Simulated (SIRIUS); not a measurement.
**A series of single points on CSO**

System: CSO (R3m, 3 atoms in the cell).
Method: Kohn-Sham DFT of a periodic cell, PBEsol, dojo-sr-pbesol-0.4.1-standard, no spin polarisation (SIRIUS 7.12.0).

The 7 runs differ only in the geometry, by an even scaling of the cell at fixed fractional positions. The structure derives from a Materials Project entry.

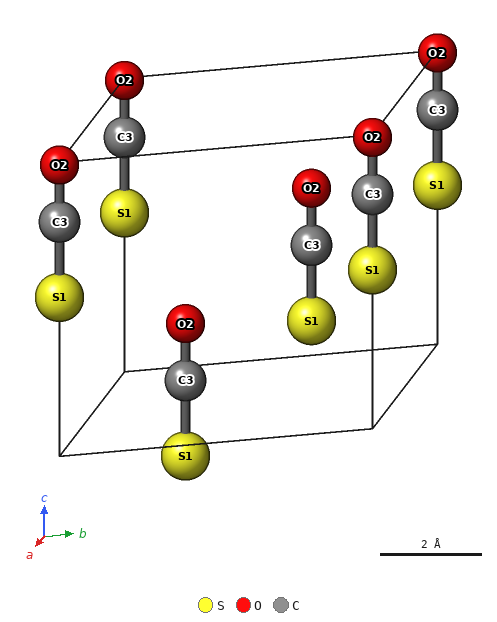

Figure 1. The structure of run 4 (ball-and-stick view of the cell 3 times as large as that of the calculation, set on its symmetry axes, seen slightly off an axis; atoms are numbered from 1 in the order of the input). An atom can appear more than once, as a periodic image.

**Input of run 4**
```
{
  "control": {
    "processing_unit": "cpu",
    "verbosity": 2,
    "num_bands_to_print": 15,
    "print_forces": true,
    "print_stress": true
  },
  "parameters": {
    "electronic_structure_method": "pseudopotential",
    "xc_functionals": ["XC_GGA_X_PBE_SOL", "XC_GGA_C_PBE_SOL"],
    "gk_cutoff": 9.2,
    "pw_cutoff": 18.4,
    "ngridk": [7, 7, 7],
    "shiftk": [0, 0, 0],
    "smearing": "fermi_dirac",
    "smearing_width": 0.0018374661,
    "num_bands": 15,
    "num_mag_dims": 0,
    "num_dft_iter": 100,
    "energy_tol": 1e-08,
    "density_tol": 1e-06
  },
  "iterative_solver": {
    "type": "davidson",
    "min_tolerance": 1e-10
  },
  "mixer": {
    "type": "anderson",
    "beta": 0.7,
    "max_history": 8
  },
  "settings": {
    "tol_ne": 1e-10,
    "pseudo_grid_cutoff": 6.5
  },
  "unit_cell": {
    "lattice_vectors": [
      [6.224737115907, 3.593853649432, 3.823897810616],
      [-6.224737115907, 3.593853649432, 3.823897810616],
      [0.0, -7.187707299053, 3.823897810616]
    ],
    "atom_coordinate_units": "lattice",
    "atom_types": ["S", "O", "C"],
    "atom_files": {
      "O": "O.json",
      "S": "S.json",
      "C": "C.json"
    },
    "atoms": {
      "S": [
        [0.541004, 0.541004, 0.541004]
      ],
      "O": [
        [0.991493, 0.991493, 0.991493]
      ],
      "C": [
        [0.797703, 0.797703, 0.797703]
      ]
    }
  }
}
```

Command:
```bash
upf_to_json O.upf
upf_to_json S.upf
upf_to_json C.upf
OMP_NUM_THREADS=4 sirius.scf --input=sirius.json --output=out.json --task=0
```

Lattice vectors (Å) and fractional positions of run 4:
```
   3.293989    1.901785    2.023520
  -3.293989    1.901785    2.023520
   0.000000   -3.803571    2.023520
S   0.541004  0.541004  0.541004
O   0.991493  0.991493  0.991493
C   0.797703  0.797703  0.797703
```

Run 2 differs from it as follows:
```diff
-      [6.224737115907, 3.593853649432, 3.823897810616],
-      [-6.224737115907, 3.593853649432, 3.823897810616],
-      [0.0, -7.187707299053, 3.823897810616]
+      [6.140608733991, 3.5452821054, 3.772217180694],
+      [-6.140608733991, 3.5452821054, 3.772217180694],
+      [0.0, -7.090564210989, 3.772217180694]
```

**Results, with one run withheld**

```csv
run,volume per atom (Å³),"free energy per atom, from the lowest run given (meV)",pressure (GPa),gap on the mesh (eV)
1,23.831,12.94,3.58,5.04
2,24.338,?,?,?
3,24.845,0.00,0.57,4.95
4,25.353,0.22,−0.73,4.90
5,25.860,4.35,−1.90,4.85
6,26.367,12.03,−2.97,4.81
7,26.874,22.92,−3.93,4.76
```

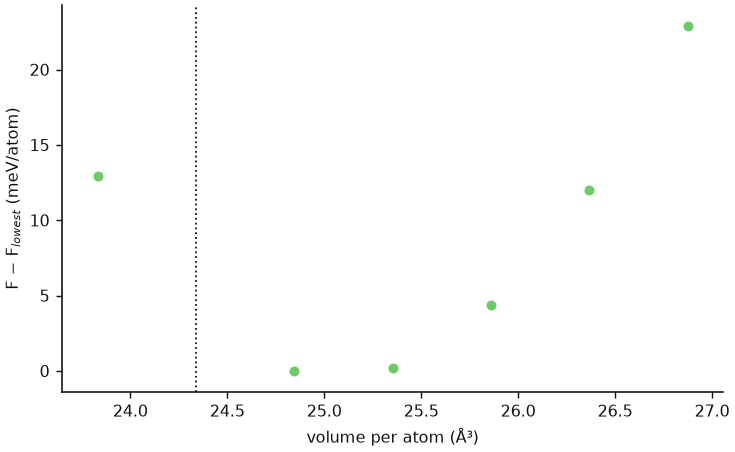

Figure 2. Free energy per atom of the runs given; the dotted line marks run 2.

What should run 2 give?

A cubic polynomial in V^(−2/3) (the Birch–Murnaghan form), fitted to the 6 runs given, misses them by under 0.01 meV per atom. With x = V^(−2/3) − 0.11546 Å⁻², it reads F = 0.96059 − 2139.1 x + 8.3436e+05 x² − 5.8544e+05 x³ (meV per atom). At run 2 it gives 4.09 meV per atom, and the run itself gives 4.09. The slope of the fit gives a pressure −dF/dV of 2.02 GPa there, and the run prints 2.00 GPa. The fit has its minimum at 25.070 Å³ per atom, where V d²F/dV² gives 64.4 GPa. Cell shape and fractional positions are held, so this is the stiffness under even scaling; the relaxed bulk modulus wasn't computed and can be far lower in a crystal of layers, chains or molecules like this one. The gap on the mesh goes, without turning, from 5.04 eV in run 1 to 4.76 eV in run 7; run 2 has 5.00 eV. These are gaps of this functional on this mesh, which can miss the band edges; they aren't the measured gap.

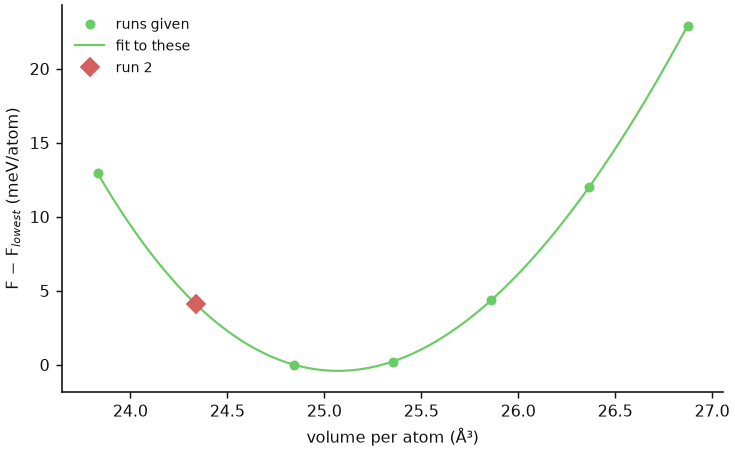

Figure 3. The fit and the withheld run.

**Some lines of the output (run 2)**
```
[...]
[find] band gap (eV)                  :       4.99676663
[find] Efermi                         :       0.06141470
[find] Total energy                   :     -33.47569453 (Ha),     -66.95138906 (Ry)
[find] Free energy (E-TS)             :     -33.47569453 (Ha),     -66.95138906 (Ry)
[find] band gap (eV)                  :       4.99676185
[find] Efermi                         :       0.06141345
[find] band gap (eV)                  :       4.99675689
[find] Efermi                         :       0.06141061
[find] band gap (eV)                  :       4.99675088
[find] Efermi                         :       0.06141009
[find] band gap (eV)                  :       4.99675477
[find] Efermi                         :       0.06141020
[find] band gap (eV)                  :       4.99675421
[find] Efermi                         :       0.06141014
```

Run times: 7 timed runs behind this (PBEsol single point; inputs of 3 atoms) took 84 s to 2.3 min of wall time each (median 94 s), on 4 threads of Intel Xeon at 2.5 GHz (Skylake/Cascade Lake). The hosts were shared, so the times are rough.
